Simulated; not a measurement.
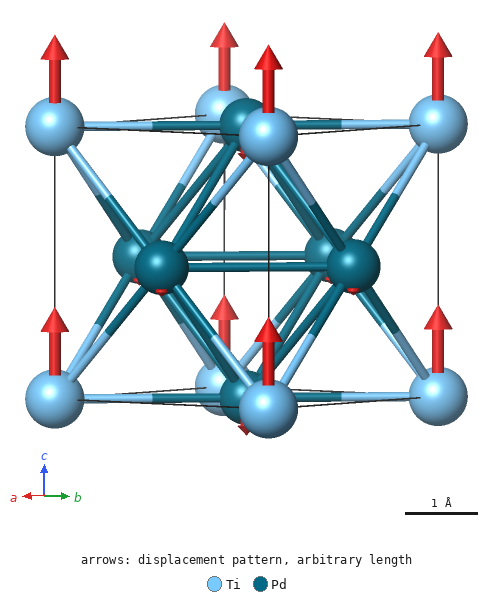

Phonons of crystalline TiPd3, space group Pm-3m (No. 221), at the zone centre. The optical levels lie at 146 (×3), 158 (×3), 225 (×3) cm⁻¹. One mode is drawn. Displacements are drawn as red arrows; their common scale and sign are arbitrary. Style: ball-and-stick. Shown: the cell of the calculation, from a free direction.

All numbers below come from DFT LDA, scalar-relativistic, plane waves, PAW. Settings: plane-wave cutoff 420 eV; k-point mesh 12 × 12 × 12; occupations fermi dirac; smearing width 0.15 eV; no spin polarisation.

The frequencies depend somewhat on the k-mesh and the smearing.

Question: To which level does it belong?

Answer: The level at 158 cm⁻¹. This is the T₁u mode (triply degenerate; one member of the set is drawn), optical level 2 of 3, counted from below, infrared-active by symmetry. All motion is along c; the kinetic energy is shared as Ti 85 %, Pd 15 %. In this calculation the crystal has no gap, so free carriers would screen its infrared response.

Time and hardware: a run of the LDA phonon calculation behind this took 7.2 min on one thread of Arm Neoverse V2, with a peak memory of 2 GiB. The command was `dft run input.yaml --threads 1 --pin off --max-ram 3072MiB --backend cpu --events-out ev --progress --plain --runs-dir out`. The host was shared, and the program was a development build.
